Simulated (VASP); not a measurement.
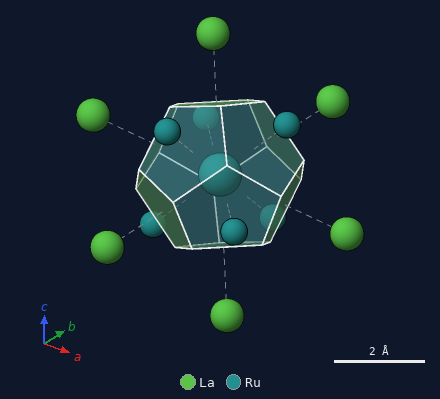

Voronoi cell (the region closer to this atom than to any other), computed from the atomic positions without radii. Central atom: Ru (16d) in LaRu₂; faces take the colour of the neighbour behind them. Source: coordinates from a relaxation with VASP Kohn-Sham DFT of a periodic cell, AM05, VASP PAW PBE potentials, recommended in VASP.

LaRu2, space group Fd-3m:1 (No. 227), a = 7.590 Å, b = 7.590 Å, c = 7.590 Å, α = 90.00°, β = 90.00°, γ = 90.00°

| site | Wyckoff | x | y | z |
| --- | --- | --- | --- | --- |
| La | 8a | 0.2500 | 0.2500 | 0.2500 |
| Ru | 16d | 0.3750 | 0.6250 | 0.3750 |

What is the volume of this Voronoi cell?

Answer. 16.9 Å³, against a mean of 18.2 Å³ per atom in this structure.

Which neighbours share a face with the central atom?

Answer. 6 Ru (62 % of the solid angle) and 6 La (38 % of the solid angle).

Give the Voronoi index ⟨n3,n4,n5,n6,…⟩ (numbers of faces with 3, 4, 5, 6 … edges).

Answer. 12 faces, index ⟨0,0,12,0⟩: a pentagonal dodecahedron: the site is icosahedrally coordinated (Frank–Kasper Z12).

The AM05 cell relaxation behind this (6 atoms in its input) took 7.9 min of wall time on one MPI rank of Intel Xeon 6975P-C (Granite Rapids). Launch command: `mpirun -np 1 vasp_std > vasp.out`. The host was shared with other jobs, which can slow a run.
